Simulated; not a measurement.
EuAl2Si2: single-point calculation (part 2 of 2)

The same run, continued: EuAl2Si2 (P-3m1, 5 atoms in the cell); DFT, PBE, plane waves, PAW, spin-orbit coupling; cutoff 499.3 eV, 8×8×4 k-mesh, Gaussian smearing of 0.05 eV. The structure derives from an entry of the Crystallography Open Database.

Log, continued
```
  k-point 2: bands = ["-32.7573", "-29.7772", "-13.6989", "-13.0539", "-10.3192", "-9.3415", "-8.8368", "-8.1706", "-1.7757", "-1.7399", "-0.5534", "-0.4890", "5.1067", "5.2155", "5.9086", "6.1492", "6.9861", "7.0097", "7.0858", "7.1114", "7.3851", "7.3964", "7.5456", "7.5458", "7.6645", "7.9561", "8.0250", "8.0985", "8.1543", "8.2386", "8.3541", "8.5445", "8.6112", "9.5297", "9.5561", "9.8766", "9.8989", "10.0145", "10.4553", "11.6722", "11.7790", "12.0460"]
  k-point 34: bands = ["-32.7478", "-29.7640", "-13.7761", "-13.0653", "-10.4899", "-9.4306", "-8.7818", "-8.4044", "0.0773", "0.0902", "0.6229", "0.6238", "2.9404", "3.0186", "3.2228", "3.3127", "4.4818", "4.5463", "5.4276", "5.5970", "6.1843", "6.3036", "6.7246", "6.8911", "7.7301", "7.8862", "7.9402", "8.0624", "8.1166", "8.2471", "8.2840", "9.3288", "9.5776", "9.6904", "9.9166", "11.1651", "11.3198", "11.7797", "11.8695", "12.0992", "12.1353", "12.3674"]
Bands: 46, of which v1, the nominal top of the filled ones, is band 31 counted from 1 (30 counted from 0)
Projection manifold: j_resolved (fully-relativistic pseudo-atomic orbitals)
Initial density: handed on by an earlier stage of this run
Starting moments: Σ|m| = 7 μB on 1 of 5 sites; this step starts from the density that it was given
iter 1 solved again at ethr=4.27e-6 eV; its pass at ethr=3.10e-3 eV (dr2=1.32e-3 eV) is discarded
SCF iter   1: F=—  HF=-11124.236639 eV  |F-HF|=—  |Δ(HF+E_count)|=         —  Δρ=6.25e-6  dr2=4.09e-8  dr2_m=4.87e-9  ethr=4.27e-6  |M|=6.76e0 ∫|m|=6.98e0 μB  |m|>n=0.0e0 m-floor=0.0e0 τ_xc=8.1e-4 mc-row=0.0e0  β_m=0.30  ⟨swp⟩=3.7  Hψ=13953  notcnv=0
eigensolver tolerance schedule: the retry pair's looser diagonalisation over-reported the residual by 32377.49 of it (diagonalisation noise at an unbounded share of the residual, at the tolerance the schedule requests for it); recorded, not acted on — ethr = c·dr2/N_el stays at c = 1.0e-1
preconditioner: auto → Kerker (q_TF=auto, 2.221 Å⁻¹)  [metal: Δε(μ)=0.022 eV  Ē_g=7.448 eV  σ=0.050 eV  W_gap=0.24  n_scr=22 (ndim 8)  ℏωp=18.3 eV  f_vac=0.000  D(μ)=3.46/eV (n_scr^D=22)]
spin=Noncollinear: Kerker preconditioning applied to the charge; magnetization (m_x, m_y, m_z) channels mix plain (no charge-response kernel on spin).
SCF iter   2: F=—  HF=-11124.236705 eV  |F-HF|=—  |Δ(HF+E_count)|=   6.55e-5  Δρ=3.72e-6  dr2=9.76e-9  dr2_m=3.39e-9  ethr=1.32e-10  |M|=6.76e0 ∫|m|=6.98e0 μB  |m|>n=0.0e0 m-floor=0.0e0 τ_xc=8.1e-4 mc-row=0.0e0  β_m=0.25  ⟨swp⟩=20.1  Hψ=17397  notcnv=0
SCF iter   3: F=-11124.236705 eV  HF=-11124.236705 eV  |F-HF|=4.48e-9  |Δ(HF+E_count)|=  8.44e-10  Δρ=2.68e-6  dr2=1.28e-8  dr2_m=4.74e-10  ethr=3.15e-11  |M|=6.76e0 ∫|m|=6.98e0 μB  |m|>n=0.0e0 m-floor=0.0e0 τ_xc=8.1e-4 mc-row=0.0e0  ⟨swp⟩=6.7  Hψ=8705  notcnv=0
SCF 2 converged in 3 iterations: F = -11124.236705 eV  dr2 = 1.28e-8
```

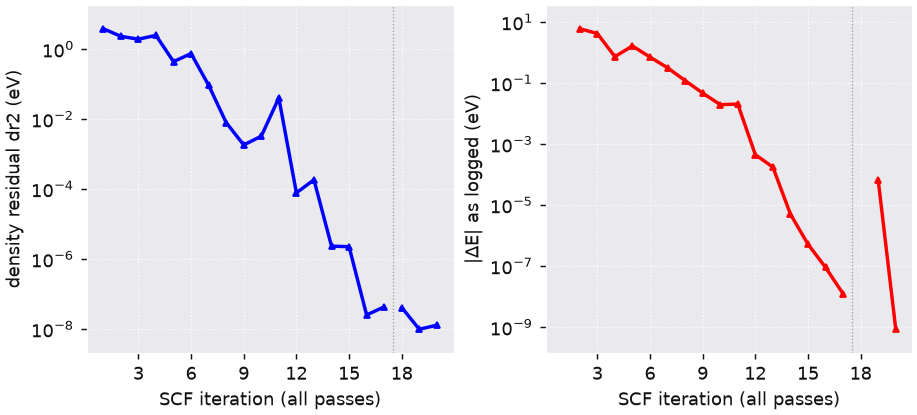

*Convergence of the self-consistent field: density residual dr2 and size of the energy change against the SCF iteration. The dotted line parts a first SCF on fewer bands from the closing SCF on all bands, which starts from the first one's density.*

The passes take 17 and 3 iterations.

```
SCF converged after 20 iterations (17 of them on 42 bands)
Magnetization: |M| = 6.7568 μB,  M = (+0.0000, +0.0000, +6.7568) μB
Absolute magnetization: 6.9779 μB (∫|m|, with the PAW one-centre terms)
  site 0: m = (+0.0000, +0.0000, +6.5970) μB, |m| = 6.5970 μB  (R = 1.26 Å)
  site 1: m = (-0.0000, +0.0000, -0.0064) μB, |m| = 0.0064 μB  (R = 1.04 Å)
  site 2: m = (-0.0000, +0.0000, -0.0064) μB, |m| = 0.0064 μB  (R = 1.04 Å)
  site 3: m = (-0.0000, -0.0000, -0.0291) μB, |m| = 0.0291 μB  (R = 1.04 Å)
  site 4: m = (-0.0000, -0.0000, -0.0291) μB, |m| = 0.0291 μB  (R = 1.04 Å)
Free energy (F): -11124.236705 eV
Harris-Foulkes:  -11124.236705 eV  (|F-HF|=4.48e-9)
Internal energy: -11124.232379 eV  (E = F + TS)
E sigma→0 (E₀):  -11124.234542 eV
Entropy (-TS):   -0.004325 eV (-0.865 meV/atom)
Fermi energy:    8.367067 eV
--- Per-component energies (eV) ---
  E_band       = -4.996372
  E_kinetic    = 482.502073
  E_local      = -2633.590617  (includes V_loc(G=0)·N_el)
  E_nonlocal   = 535.803835
  E_hartree    = 1097.698002
  E_xc         = -369.713211
  E_vxc        = -357.763305  (∫ρ·V_xc dr)
  E_paw        = -8351.621322  (= ΣΔE_a)
  E_vpaw       = -227.349350  (= ΣTr[D̂ρ^β])
  E_aug_tail   = 0.000008  (compensation charges beyond the density's cutoff)
  E_ewald      = -1885.311147
  E_smearing   = -0.004325  (= −TS)
  E_closure    = 0.000000  (closes the sum)
  Σ components = -11124.236705   (vs F -11124.236705, Δ=0.00e0)
--- Forces (eV/Å), atoms counted from 1 ---
  atom   1  Eu     0.00000000    -0.00000000     0.00000000
  atom   2  Al     0.00000000    -0.00000000    -0.00131711
  atom   3  Al     0.00000000     0.00000000     0.00131711
  atom   4  Si    -0.00000000    -0.00000000     0.00775706
  atom   5  Si     0.00000000     0.00000000    -0.00775706
  max |Σ_I F_I| component: 1.39e-17 eV/Å
--- Stress (GPa, compression-positive) ---
       -0.007220       0.000000       0.000000
        0.000000      -0.007220       0.000000
        0.000000      -0.000000       0.009970
  P = ⅓ Tr σ = -0.0015 GPa (-0.015 kbar)
--- Band table (eV; the first three rows and the last of 35) ---
  k-point 0: bands = ["-32.7573", "-29.7772", "-13.6988", "-13.0534", "-10.3192", "-9.3399", "-8.8321", "-8.1706", "-2.1157", "-2.1008", "0.2720", "0.3452", "3.2497", "3.4187", "6.6690", "6.6738", "6.7171", "6.7287", "7.5451", "7.5520", "7.7376", "7.8539", "7.9702", "8.0938", "8.1690", "8.2719", "8.3501", "8.3989", "8.4227", "8.9006", "8.9585", "9.0600", "9.2136", "9.6658", "9.7222", "9.7960", "9.8179", "10.1977", "10.2215", "10.5069", "10.6006", "10.7883", "10.8439", "10.9563", "11.0128", "11.0772"]
  k-point 1: bands = ["-32.7573", "-29.7772", "-13.6989", "-13.0537", "-10.3192", "-9.3407", "-8.8345", "-8.1706", "-1.9737", "-1.9501", "-0.1439", "-0.0717", "3.9558", "4.1115", "6.7919", "6.7919", "6.8471", "6.8615", "7.1562", "7.4603", "7.5046", "7.6343", "7.6664", "7.9638", "7.9731", "7.9855", "8.1026", "8.1625", "8.1989", "8.3983", "8.5550", "8.5699", "8.6529", "9.7126", "9.7460", "10.0552", "10.0861", "10.0955", "10.3273", "10.9711", "10.9911", "11.0648", "11.1025", "11.7344", "11.7711", "11.7784"]
  k-point 2: bands = ["-32.7573", "-29.7773", "-13.6989", "-13.0539", "-10.3192", "-9.3415", "-8.8368", "-8.1706", "-1.7757", "-1.7399", "-0.5534", "-0.4890", "5.1067", "5.2155", "5.9086", "6.1492", "6.9861", "7.0096", "7.0858", "7.1114", "7.3851", "7.3964", "7.5456", "7.5458", "7.6644", "7.9561", "8.0250", "8.0985", "8.1542", "8.2385", "8.3541", "8.5445", "8.6112", "9.5297", "9.5561", "9.8766", "9.8989", "10.0145", "10.4553", "11.6722", "11.7790", "12.0460", "12.0847", "12.1466", "12.1538", "12.2530"]
  k-point 34: bands = ["-32.7478", "-29.7640", "-13.7761", "-13.0653", "-10.4899", "-9.4306", "-8.7818", "-8.4044", "0.0773", "0.0902", "0.6229", "0.6238", "2.9404", "3.0186", "3.2228", "3.3127", "4.4818", "4.5463", "5.4276", "5.5970", "6.1843", "6.3036", "6.7246", "6.8911", "7.7300", "7.8862", "7.9402", "8.0624", "8.1165", "8.2471", "8.2840", "9.3288", "9.5776", "9.6904", "9.9166", "11.1651", "11.3198", "11.7797", "11.8695", "12.0992", "12.1353", "12.3674", "12.5528", "12.6185", "12.7143", "12.7843"]
```

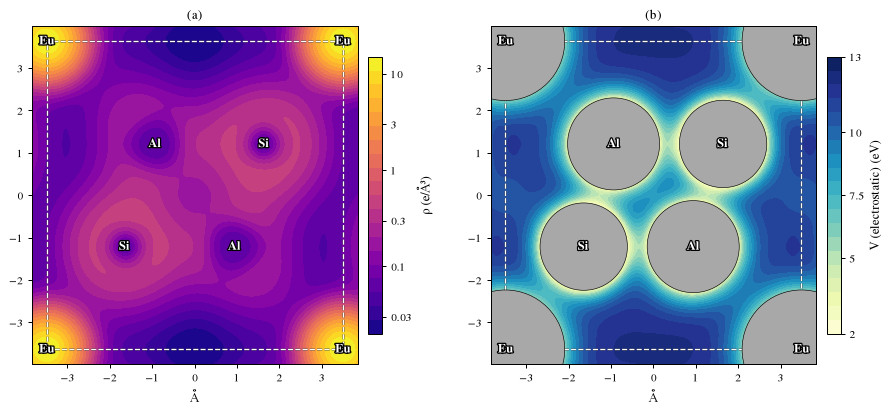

*(a) valence pseudo-density; (b) electrostatic potential (local pseudopotential plus Hartree) felt by an electron on the (110) plane of the calculation cell. Grey discs, where drawn, cover atomic cores.*

Al–Si (2.52 Å): the density is about 0.37 e/Å³ at the midpoint. Eu–Si (3.05 Å): ρ is about 0.18 e/Å³ halfway. Al–Si (2.58 Å): the density is about 0.33 e/Å³ at the midpoint. Away from the nuclei the density in this plane falls to 0.02 e/Å³ at its lowest. Outside the cores the potential energy rises away from the atoms and is highest about 2.5 Å from the nearest atoms; outside the discs it spans about 10 eV, and its zero is arbitrary. The plotted fields are those of the smooth pseudo-waves, so they aren't physical inside the PAW spheres.

The run was set up as follows.

Input
```yaml
crystal:
  lattice:
    - [4.196192064814, 0.0, 0.0]
    - [-2.098096032407, 3.634008927288, 0.0]
    - [0.0, 0.0, 6.9847715484]
  atoms:
    - { symbol: Eu, position: [0.0, 0.0, 0.0], spin: 7.0, spin_axis: [0.0, 0.0, 1.0] }
    - { symbol: Al, position: [0.3333333333333, 0.6666666666667, 0.6344462468] }
    - { symbol: Al, position: [0.6666666666667, 0.3333333333333, 0.3655537532] }
    - { symbol: Si, position: [0.3333333333333, 0.6666666666667, 0.2646808273] }
    - { symbol: Si, position: [0.6666666666667, 0.3333333333333, 0.7353191727] }
basis:
  ecutwfc: "36.7 Ry"
  ecutrho_ratio: 4
kpoints:
  mp_grid: { grid: [8, 8, 4] }
hamiltonian:
  xc: pbe
scf:
  occupations: { method: gaussian, width: 0.05 }
  lower_state_search: "off"
output:
  forces: true
  stress: true
  write_density: true
  write_potential: true
  elf: true
  volumetric_format: npy
magnetization:
  noncollinear: true
  spin_orbit: true
```

Launch command:
```bash
dft run input.yaml --threads 4 --pin off --max-ram 7168MiB --backend cpu --events-out ev --progress --plain --runs-dir out
```

Summary

| quantity | value |
| --- | --- |
| outcome | converged |
| space group (tolerance 0.01 Å) | P-3m1 (164) |
| electrons treated | 31 |
| free energy | −11124.2367 eV |
| Fermi energy | 8.367 eV |
| net moment of the cell | 6.76 μB |
| integrated absolute moment | 6.98 μB |
| pressure | 0.00 GPa |
| largest force (length of the vector) | 0.008 eV/Å |
| hardware | 4 threads of Intel Xeon (Granite Rapids), 32 GiB of memory available, shared host |
| wall time | 28 s (CPU time 1.8 min) |
| peak memory | 1.2 GiB |

Remarks

Settings noted for this run: scf.lower_state_search = "off", basis.ecutwfc = "36.7 Ry". Warnings of the run: the SCF threshold is looser than advised for the printed stress.
